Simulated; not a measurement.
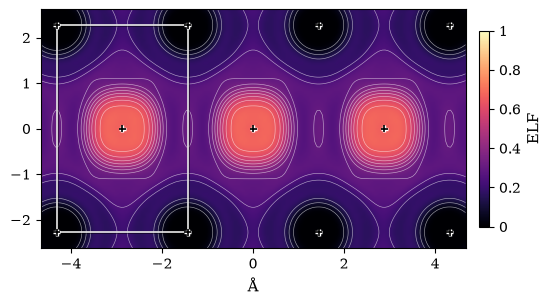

The ELF on a plane through atoms (crosses mark nuclei in the plane).

The calculation used DFT PBE, scalar-relativistic, plane waves, PAW.

Candidates:
A. Al (slab), a = 2.86 Å, b = 2.86 Å, c = 26.67 Å, α = 90.00°, β = 90.00°, γ = 120.00°. 
B. Mo, a = 3.16 Å, b = 3.16 Å, c = 3.16 Å, α = 90.00°, β = 90.00°, γ = 90.00°. Space group Im-3m; computed without spin polarisation.
C. ZnPt, a = 2.88 Å, b = 2.88 Å, c = 3.53 Å, α = 90.00°, β = 90.00°, γ = 90.00°. Space group P4/mmm.

### Which system is this?

Candidate C: ZnPt on the (011) plane of the conventional cell, which holds Zn and Pt. Zn–Pt (2.69 Å): the ELF is about 0.30 at the midpoint (no localised pair shows between them). Zn–Zn (2.88 Å): the ELF is about 0.20 at the midpoint; no shared electron pair shows on this line.

Run times: 3 timed runs behind this needed 6.2 to 39 s of wall time each, on one thread of various AMD EPYC, Arm Neoverse and Intel Xeon processors. The hosts were shared with other jobs. The program was a development build.
